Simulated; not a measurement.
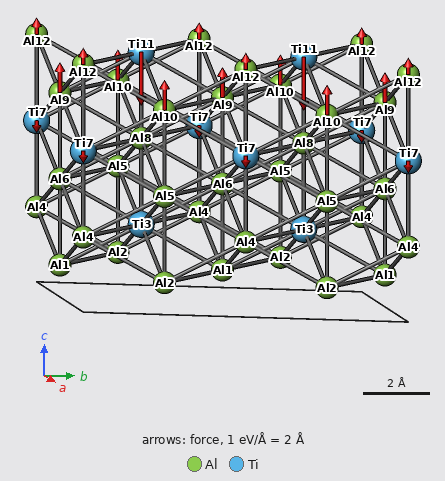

Starting geometry of a slab of composition TiAl3 (cut from the I4/mmm phase) with the computed forces as red arrows. The picture is a ball-and-stick view of the 1 × 2 repeat of the cell, outlined in the plane, without the vacuum, seen slightly off an axis.

Case: clean slab, lower half held. The slab is the (1 1 0) face of TiAl3. 6 atoms are held fixed.

Level of theory: DFT PBEsol, scalar-relativistic, plane waves, PAW.

Input file:
```yaml
crystal:
  lattice:
    - [5.0568671644, 0.0, 0.0]
    - [2.177929042, 4.5638285032, 0.0]
    - [0.0, 0.0, 23.7449999212]
  atoms:
    - { symbol: Al, position: [0.5, 0.0, 0.3579701002] }
    - { symbol: Al, position: [0.0, 0.5, 0.3579701002] }
    - { symbol: Ti, position: [0.5, 0.5, 0.4147820601] }
    - { symbol: Al, position: [0.0, 0.0, 0.4147820601] }
    - { symbol: Al, position: [0.0, 0.5, 0.47159402] }
    - { symbol: Al, position: [0.5, 0.0, 0.47159402] }
    - { symbol: Ti, position: [0.0, 0.0, 0.52840598] }
    - { symbol: Al, position: [0.5, 0.5, 0.52840598] }
    - { symbol: Al, position: [0.5, 0.0, 0.5852179399] }
    - { symbol: Al, position: [0.0, 0.5, 0.5852179399] }
    - { symbol: Ti, position: [0.5, 0.5, 0.6420298998] }
    - { symbol: Al, position: [0.0, 0.0, 0.6420298998] }
basis:
  ecutwfc: 420
kpoints:
  mp_grid: { grid: [6, 6, 1] }
hamiltonian:
  xc: pbesol
scf:
  occupations: { method: gaussian, width: 0.1 }
output:
  forces: true
  eigenvalues: true
  write_density: true
  write_potential: true
  elf: true
  volumetric_format: npy
relax:
  adjacent_minimum: "off"
  f_tol: 0.03
  max_steps: 70
  constraints: [{ sites: [0, 1, 2, 3, 4, 5] }]
efield:
  axis: 3
  dipole_correction: true
  ramp_width: 0.04
```

Launched with:
```bash
dft run input.yaml --threads 2 --pin off --max-ram 5120MiB --backend cpu --events-out ev --progress --plain --runs-dir out
```

> What follows when this structure is relaxed?

It isn't relaxed: the largest force vector, on Ti11, is 0.85 eV/Å. The atoms end up moving mostly along the starting forces (cosine between the two patterns 0.93). Ti11 moves most: 0.12 Å along the normal (−c). Largest moves by element: Ti 0.12 Å, Al 0.09 Å. The cell doesn't change. Some distances before and after: Al10–Ti11 2.866 → 2.774 Å, Al5–Al10 2.698 → 2.787 Å, Al8–Ti11 2.698 → 2.612 Å, Ti7–Al12 2.698 → 2.771 Å. Over 3 geometry steps the energy falls by 0.102 eV per cell of the calculation. Largest force component left free by the constraints: 0.85 eV/Å at the start, 0.0071 eV/Å at the end. Cost: 89 s on 2 threads of Intel(R) Xeon(R) Processor @ 2.70GHz (shared host), peak memory 0.89 GiB.
